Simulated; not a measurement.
## Single-point calculation, with input and output: CdS (part 2 of 2)

Continued. System: CdS (slab, 16 atoms in the cell). Method: DFT PBE, scalar-relativistic, plane waves, PAW, no spin polarisation; cutoff 420 eV, 2×3×1 k-mesh, Gaussian smearing of 0.05 eV. The structure derives from an entry of the Crystallography Open Database. It belongs to a series of runs on one base structure; here: the slab at its places in the relaxed adsorbed structure.

Geometry of the input (Å; fractional positions):
```
8.3810  0.0000  0.0000
0.0000  5.9263  0.0000
0.0000  0.0000  24.2857
Cd 0.2500  0.5000  0.3294
Cd 0.7500  0.5000  0.3294
S  0.5000  0.2500  0.3294
S  0.0000  0.2500  0.3294
Cd 0.5000  0.0000  0.4157
Cd 0.0000  0.0000  0.4157
S  0.7500  0.7500  0.4157
S  0.2500  0.7500  0.4157
Cd 0.7500  0.5011  0.5052
Cd 0.2490  0.5020  0.5054
S  -0.0003  0.2522  0.5023
S  0.4994  0.2530  0.5022
Cd -0.0006  -0.0603  0.5719
Cd 0.4990  -0.0647  0.5702
S  0.2494  0.7329  0.5936
S  0.7489  0.7329  0.5934
```

## Output, continued
```
  k-point 1: bands = ["-102.9946", "-102.9941", "-102.9382", "-102.9295", "-102.7800", "-102.7754", "-102.7123", "-102.7112", "-64.1485", "-64.1480", "-64.1062", "-64.0980", "-64.0276", "-64.0270", "-64.0126", "-64.0121", "-63.9671", "-63.9578", "-63.9471", "-63.9386", "-63.8616", "-63.8569", "-63.8562", "-63.8516", "-63.8353", "-63.8310", "-63.7928", "-63.7921", "-63.7834", "-63.7823", "-63.7739", "-63.7723", "-13.4583", "-13.2904", "-13.2783", "-13.1814", "-12.9993", "-12.8541", "-12.6256", "-12.5096", "-9.1811", "-9.1123", "-9.1047", "-9.0758", "-9.0651", "-9.0561", "-9.0355", "-9.0316", "-9.0148", "-9.0110", "-9.0086", "-8.9981", "-8.9618", "-8.9424", "-8.9366", "-8.9147", "-8.9052", "-8.9017", "-8.8770", "-8.8574", "-8.8300", "-8.8252", "-8.8225", "-8.8057", "-8.8015", "-8.7799", "-8.7097", "-8.6982", "-8.6647", "-8.6611", "-8.6564", "-8.6387", "-8.6186", "-8.6075", "-8.4766", "-8.4351", "-8.4238", "-8.3787", "-8.2619", "-8.2598", "-5.4648", "-5.2742", "-5.1877", "-4.9820", "-4.8914", "-4.8717", "-4.1401", "-3.4711", "-3.3379", "-3.3163", "-3.1599", "-2.9616", "-2.7249", "-2.6878", "-2.5877", "-2.4788", "-2.3943", "-2.2978", "-2.2290", "-1.9736", "-1.9383", "-1.8216", "-1.8113", "-1.6977", "0.5569", "0.9083", "1.1655", "1.7199", "1.8855", "2.2752", "2.6253", "2.7015", "2.7585", "2.9465", "3.1596", "3.6783", "3.8638", "4.2428", "4.2882", "4.5236", "4.6279", "4.9189", "4.9699", "5.2129", "5.3140"]
  k-point 2: bands = ["-102.9946", "-102.9941", "-102.9382", "-102.9295", "-102.7800", "-102.7754", "-102.7123", "-102.7112", "-64.1484", "-64.1480", "-64.1062", "-64.0980", "-64.0276", "-64.0270", "-64.0126", "-64.0121", "-63.9671", "-63.9578", "-63.9471", "-63.9386", "-63.8616", "-63.8569", "-63.8562", "-63.8516", "-63.8353", "-63.8310", "-63.7928", "-63.7921", "-63.7833", "-63.7824", "-63.7739", "-63.7723", "-13.4328", "-13.4248", "-13.2059", "-13.2030", "-12.9188", "-12.9045", "-12.5630", "-12.5603", "-9.1499", "-9.1470", "-9.0771", "-9.0760", "-9.0687", "-9.0665", "-9.0365", "-9.0356", "-8.9637", "-8.9624", "-8.9598", "-8.9575", "-8.9544", "-8.9535", "-8.9331", "-8.9329", "-8.9257", "-8.9245", "-8.9043", "-8.9033", "-8.8730", "-8.8717", "-8.8271", "-8.8266", "-8.7835", "-8.7824", "-8.7414", "-8.7390", "-8.6955", "-8.6935", "-8.6663", "-8.6653", "-8.6217", "-8.6194", "-8.5972", "-8.5963", "-8.3346", "-8.3325", "-8.1954", "-8.1948", "-5.1169", "-5.1162", "-4.7190", "-4.7060", "-4.2032", "-4.1936", "-3.7356", "-3.7291", "-3.4860", "-3.4772", "-3.2303", "-3.2201", "-3.1915", "-3.1867", "-2.9171", "-2.9152", "-2.4983", "-2.4946", "-2.4375", "-2.4291", "-2.0693", "-2.0585", "-1.7451", "-1.7393", "0.6893", "0.6914", "1.6106", "1.6238", "2.2867", "2.3304", "2.8543", "2.8688", "3.2949", "3.2980", "3.5298", "3.5315", "3.8415", "3.8431", "4.0208", "4.0250", "4.2919", "4.2933", "4.6126", "4.6174", "5.0007"]
  k-point 3: bands = ["-102.9946", "-102.9941", "-102.9382", "-102.9295", "-102.7800", "-102.7754", "-102.7123", "-102.7112", "-64.1485", "-64.1480", "-64.1062", "-64.0980", "-64.0276", "-64.0270", "-64.0126", "-64.0121", "-63.9671", "-63.9578", "-63.9471", "-63.9386", "-63.8616", "-63.8569", "-63.8562", "-63.8516", "-63.8353", "-63.8310", "-63.7928", "-63.7921", "-63.7833", "-63.7824", "-63.7739", "-63.7723", "-13.3809", "-13.3706", "-13.2292", "-13.2275", "-12.9342", "-12.9193", "-12.5686", "-12.5658", "-9.1322", "-9.1298", "-9.0860", "-9.0859", "-9.0768", "-9.0741", "-9.0304", "-9.0299", "-8.9931", "-8.9901", "-8.9712", "-8.9706", "-8.9609", "-8.9596", "-8.9410", "-8.9397", "-8.9021", "-8.9016", "-8.8732", "-8.8711", "-8.8608", "-8.8605", "-8.8164", "-8.8144", "-8.7519", "-8.7513", "-8.7144", "-8.7118", "-8.6953", "-8.6933", "-8.6542", "-8.6538", "-8.6276", "-8.6254", "-8.5317", "-8.5313", "-8.3566", "-8.3552", "-8.3178", "-8.3164", "-5.1556", "-5.1430", "-4.8672", "-4.8616", "-4.4325", "-4.4233", "-4.1503", "-4.1448", "-3.4366", "-3.4322", "-3.2443", "-3.2401", "-2.8840", "-2.8793", "-2.6431", "-2.6361", "-2.4933", "-2.4867", "-2.3234", "-2.3190", "-1.9906", "-1.9817", "-1.7251", "-1.7207", "0.8340", "0.8361", "1.8509", "1.9019", "2.4322", "2.4697", "2.7290", "2.7318", "3.1462", "3.1857", "3.9098", "3.9141", "4.3393", "4.3438", "4.4216", "4.4258", "4.6244", "4.6271", "4.8975", "4.8997", "4.9602"]
```

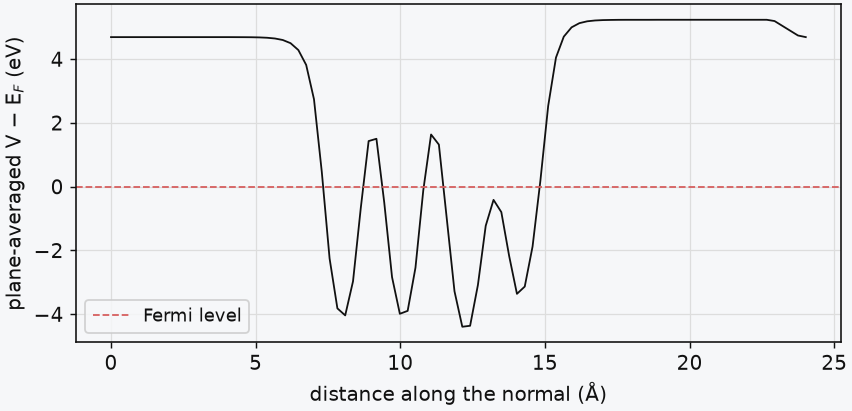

*Plane average of the electrostatic potential energy of an electron across the cell, from the Fermi level.*

The vacuum level lies 5.24 eV above the Fermi level on the upper side and 4.69 eV on the lower.

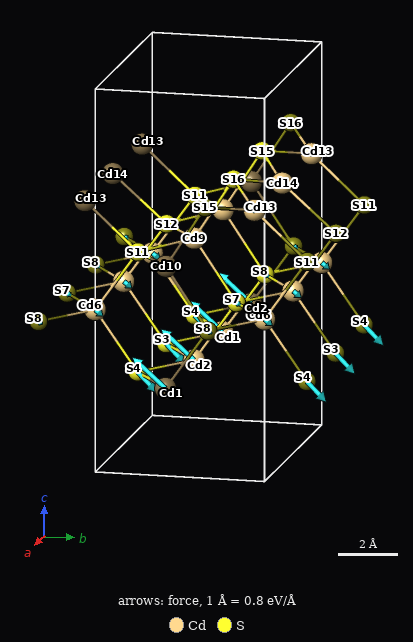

*Forces on the atoms as teal arrows (ball-and-stick view of the cell of the calculation, with the vacuum cut short, seen slightly off an axis; neighbours outside the cell are drawn fainter; atoms are numbered from 1 in the order of the input); the smallest are left out.*

The largest act on Cd1, Cd2 (1.26 eV/Å); S3, S4 (0.80 eV/Å). The geometry is not a stationary point of this energy.

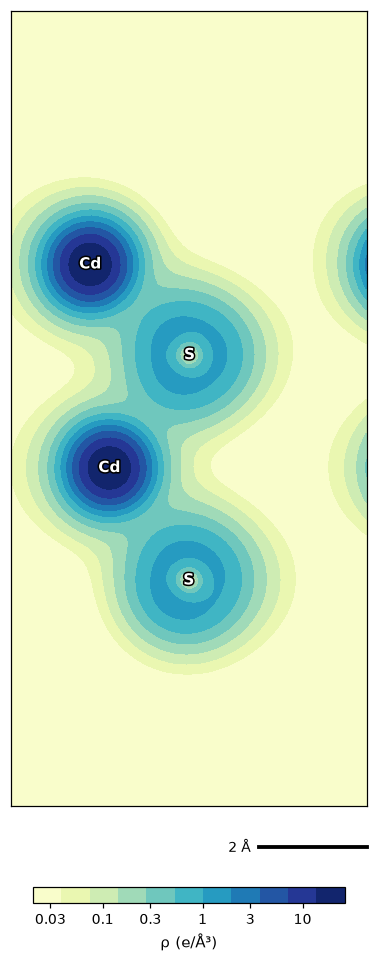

*Valence electron density on the (100) plane of the calculation cell, a cut from vacuum to vacuum.*

The section cuts through S and Cd sites. Cd–S (2.57 Å): the density is about 0.39 e/Å³ at the midpoint. The density dies away to nearly zero in the vacuum. The fields are those of the smooth PAW valence density.

## Results in brief

| quantity | value |
| --- | --- |
| outcome | converged |
| electrons treated | 208 |
| free energy | −73259.6256 eV |
| work function, top face | 5.24 eV |
| work function, bottom face | 4.69 eV |
| Fermi energy | −0.870 eV |
| gap on the k-point mesh | 1.31 eV |
| work function (upper face) | 5.24 eV |
| largest force (length of the vector) | 1.259 eV/Å |
| wall time | 6.1 s (CPU time 19 s) |
| peak memory | 2.5 GiB |

Hardware used: 4 threads of AMD EPYC 9R45 (Zen 5). The host was shared with other jobs. The program was a development build.
